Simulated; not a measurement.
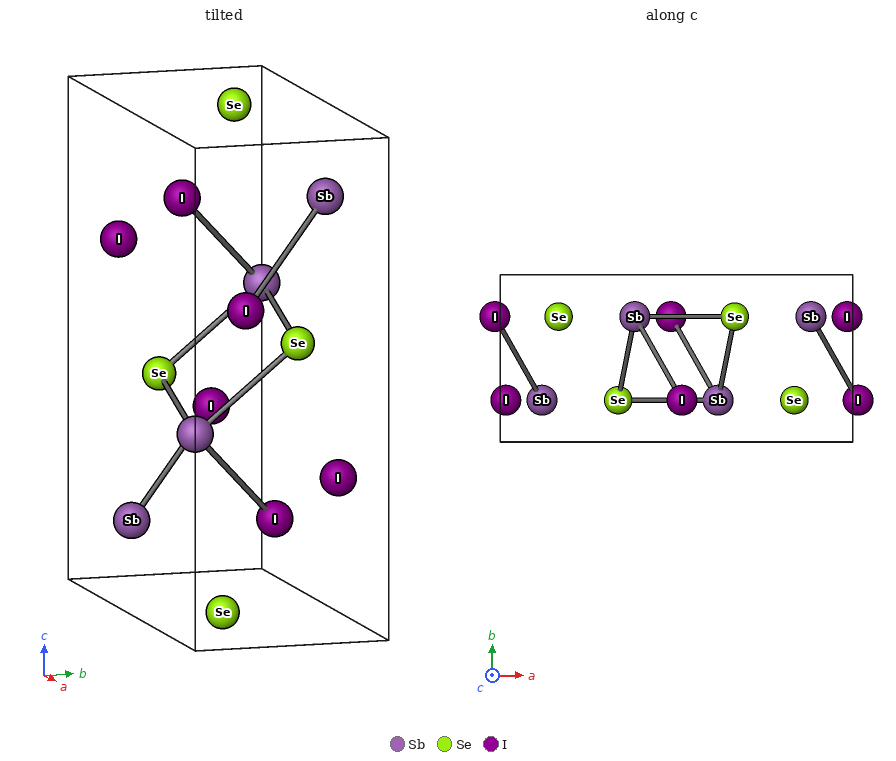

Structure drawing (ball-and-stick), viewed slightly off an axis and along the c axis. The wireframe shows the conventional unit cell. Cell: a = 8.71 Å, b = 4.13 Å, c = 10.42 Å, α = 90.00°, β = 90.00°, γ = 90.00°.

Note that this is a structure as deposited in the Crystallography Open Database, scaled to 100.2 % of the listed volume, and that it hasn't been relaxed. It was run through an electronic-structure code as a DFT input.

Question: Summary of the structure:

Answer: The material is SbSeI. Its lattice is primitive orthorhombic, its space group Pnma (No. 62). Atoms per cell: 12 (4 Sb, 4 Se, 4 I). Each Sb atom is coordinated by three Se and two I in a distorted square pyramidal arrangement (about 2.6 to 2.8 Å to Se, 3.1 Å to I). About every Se there are three Sb in a trigonal pyramidal arrangement at about 2.6 to 2.8 Å. Each I atom has two Sb in a bent arrangement at about 3.1 Å around it. The bonds build SbSeI chains along [010].

Results below were computed with DFT, PAW plane waves, r2SCAN; the settings were a basis cut at 500 eV, k-point mesh 3×6×3, Fermi-Dirac smearing of 0.01 eV, no spin polarisation.

Question: What is the electronic character?

Answer: A semiconductor at this level, with a gap of 1.68 eV on the k-mesh.

Question: What charge does Bader's analysis assign to each element?

Answer: Sb +1.03 e; Se -0.61 e; I -0.42 e.

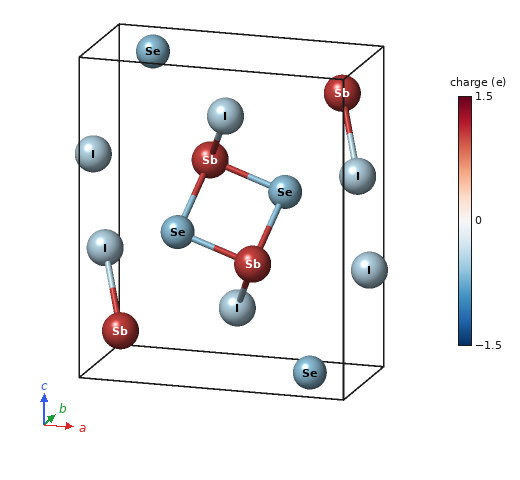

The atoms coloured by those charges. The run's cell of 12 atoms is drawn.

Question: Does the calculation find this structure at rest?

Answer: No. The largest force is 0.08 eV/Å, on Se. The pressure is 1.6 GPa, so the cell would expand.

Cost: the run behind this (12 atoms in its input) took 2.9 min of wall time on one thread (processor not recorded). The program was a development build.
